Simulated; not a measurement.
System: a (001) slab cut from Ge (P6_3/mmc), of composition NiGe₈ (not the bulk's), ended by Ge planes, 9 atoms in the cell. Starting structure of the relaxation:

```xyz
9
Lattice="3.9970 0.0000 0.0000 -1.9985 3.4615 0.0000 0.0000 0.0000 29.7245" Properties=species:S:1:pos:R:3 pbc="T T T"
Ge    0.0000    2.3077    8.5000
Ge    1.9985    1.1538    9.3300
Ge    1.9985    1.1538   11.7982
Ge    0.0000    2.3077   12.6282
Ge    0.0000    2.3077   15.0804
Ge    1.9985    1.1538   15.9301
Ge    1.9985    1.1538   18.4298
Ge    0.0000    2.3077   19.2323
Ni    0.0000    0.0000   20.0323
```

Level of theory: DFT PBEsol, scalar-relativistic, plane waves, PAW, spin-polarised, 9×9×1 k mesh, 420 eV cutoff, Gaussian smearing of 0.1 eV.

What does the potential across the slab give for the work function?

The work function is 4.92 eV at the right face and 4.68 eV at the left. The vacuum levels differ by 0.23 eV, so the slab carries a dipole along its normal. The outermost atoms are 11.4 Å apart, which leaves 18.3 Å of vacuum in a cell 29.7 Å high.

The run may have settled in a state above the lowest, so this need not be the ground state. Some starting moments didn't survive the run.

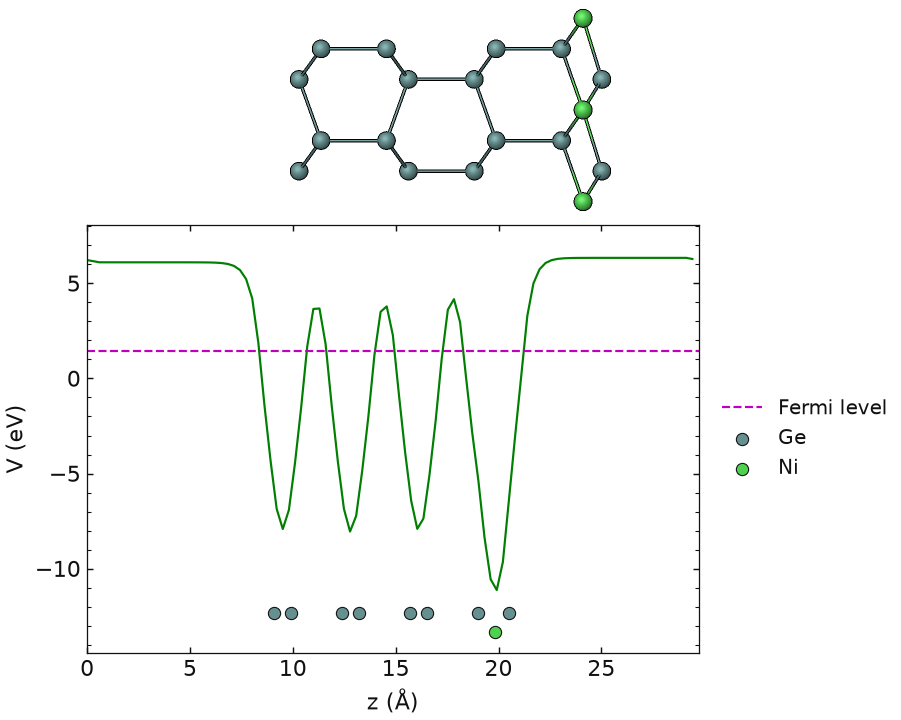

Plane-averaged electrostatic potential energy of an electron across the slab; circles at the bottom mark the heights of the atoms (positions after relaxation). The structure is drawn too.

The PBEsol relaxation behind this (9 atoms in its input) took 14 min (wall time) on 2 threads of Intel Xeon at 2.5 GHz (Skylake/Cascade Lake), with a peak memory of 1.2 GiB. Command: `dft run input.yaml --threads 2 --pin off --max-ram 5120MiB --backend cpu --events-out ev --progress --plain --runs-dir out`. The host was shared, and the program was a development build.
